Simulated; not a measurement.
SnS2

```xyz
3
Lattice="3.5051 0.0000 0.0000 -1.7525 3.0355 0.0000 0.0000 0.0000 4.9662" Properties=species:S:1:pos:R:3 pbc="T T T"
Sn    0.0000    0.0000    0.0000
S     1.7526    1.0118    1.4625
S     0.0000    2.0237    3.5038
```

Space group P-3m1; computed pressure about 18 GPa in this cell.

Computed with an electronic-structure code, DFT PBEsol, scalar-relativistic, plane waves, PAW.

The density is the valence pseudo-density of a PAW calculation; it isn't the true density close to the nuclei.

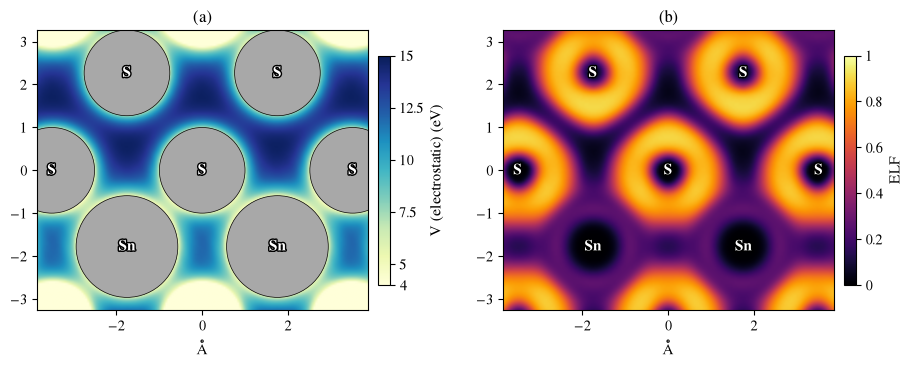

Figure 1. (a) electrostatic potential energy of an electron; (b) ELF on the (011̄) plane of the conventional cell. Grey discs cover the atomic cores in the potential map.

> What do the fields say about this system?

The plane passes through Sn and S nuclei. Sn–S (2.50 Å): the ELF peaks at about 0.85 in the valence shell of S, 0.8 Å from its nucleus, and is about 0.55 at the midpoint. The ELF also peaks beside S, away from the bonds: lone-pair regions. Outside the cores the potential energy rises away from the atoms and is highest about 1.7 Å from the nearest atoms; its zero is arbitrary.

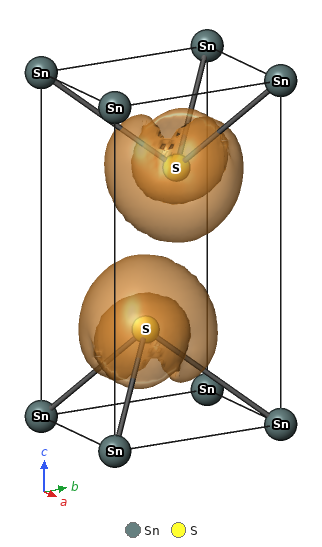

Figure 2. Isosurface of the ELF at 0.8 (orange), seen slightly off an axis. Core shells and regions of very low density are left out. Sticks mark near contacts.

> Identify the bonds, lone pairs and shells in this picture.

The surface consists of two regions wrapped around S (the valence shell of each), counted in one cell of 3 atoms. Regions shared between cells count once.

> Metal or insulator at this level of theory?

It is metallic or semimetallic at this level of theory: no gap opens.

Timing: the PBEsol cell relaxation behind this (3 atoms in its input) needed 95 s of wall time on one thread of AMD EPYC 7R43 (Zen 3), with a peak memory of 0.45 GiB. The command was `dft run input.yaml --threads 1 --pin off --max-ram 3072MiB --backend cpu --events-out ev --progress --plain --runs-dir out`. The host was shared, and the program was a development build.
